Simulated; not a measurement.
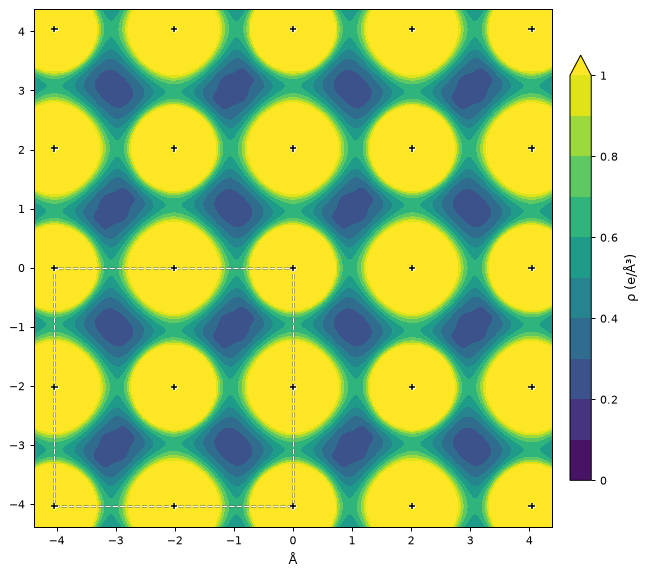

The valence pseudo-density on a plane through atoms (crosses mark nuclei in the plane).

Level of theory: DFT, LDA, PAW with the program's default frozen-core files, scalar-relativistic.

Candidates:
A. PIr$_{2}$, a = 3.93 Å, b = 3.93 Å, c = 9.49 Å, α = 90.00°, β = 90.00°, γ = 120.00°. Space group R-3m; changed on purpose from its base cell (equal xy, yz and zx shear strains of -1 %, PAW files); computed pressure about −5 GPa in this cell; computed without spin polarisation.
B. GaN, a = 4.04 Å, b = 4.04 Å, c = 4.04 Å, α = 90.00°, β = 90.00°, γ = 90.00°. Space group Fm-3m; computed pressure about 33 GPa in this cell.

Q: Which system is this?

A: Candidate B: GaN on the (010) plane of the conventional cell, which holds Ga and N. Ga–N (2.02 Å): the density is about 0.63 e/Å³ at the midpoint.

Time and hardware: of two timed runs behind this (inputs of 2 to 3 atoms), the shorter needed 1.1 s of wall time and the longer 7.9 s, on one thread of AMD EPYC 9R45 (Zen 5) or Intel Xeon Platinum 8488C (Sapphire Rapids). The hosts were shared with other jobs. The program was a development build.
